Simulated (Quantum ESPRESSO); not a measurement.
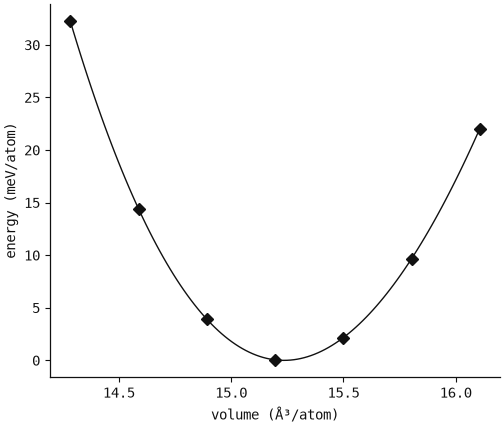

The figure shows the energy against volume for SiO₂, space group I4_122 (No. 98).

The given structure:
```xyz
12
Lattice="-2.8379 2.8379 5.6602 2.8379 -2.8379 5.6602 2.8379 2.8379 -5.6602" Properties=species:S:1:pos:R:3 pbc="T T T"
Si    0.7868    4.2568    1.4151
Si    4.2568    0.7868   -1.4151
Si   -1.4189    2.0511    4.2452
Si    2.0511   -1.4189    7.0753
O     0.0000    2.8379    1.5138
O     4.0745    1.2366    2.8301
O     1.6013   -1.2366    2.8301
O     0.0000    0.0000    1.3163
O     0.0000    0.0000   10.0042
O     0.0000    2.8379    4.1464
O     1.2366   -1.2366    5.6602
O    -1.2366    1.2366    5.6602
```

How it was computed, with Quantum ESPRESSO 7.5: plane-wave DFT, no spin polarisation; energies at scaled volumes of the given cell, shape and fractions fixed, counted from the fit's minimum, third-order Birch-Murnaghan fit. Level: PBE.

| setting | value |
| --- | --- |
| k mesh | 7×7×7 |
| occupations | Fermi–Dirac |
| smearing width | 0.05 eV |
| potentials | SSSP 1.3 efficiency PBE |
| wave cutoff | 748.3 eV |
| density cutoff | 5987 eV |

From this curve and the settings, what does the calculation give for the pressure at the same points?

The pressure falls from 11.29 GPa at volume 14.28 Å³/atom to −7.87 GPa at 16.11 Å³/atom, and changes sign near 15.22 Å³/atom.

```
volume (Å³/atom)  pressure (GPa)
           14.28           11.29
           14.59            7.22
           14.89            3.55
           15.20            0.24
           15.50           -2.74
           15.80           -5.44
           16.11           -7.87
```

Caveats: the atomic fractions, and in a volume scan the shape, are frozen while scaling, which makes layered, chain and framework solids too stiff.

Timing: a run of the PBE equation of state behind this (12 atoms in its input) took 27 min of wall time on 2 MPI ranks of Arm Neoverse V1. The command was `OMP_NUM_THREADS=1 mpirun -n 2 pw.x -nk 2 -in pw.in > pw.out`. The host was shared, so the time is rough.
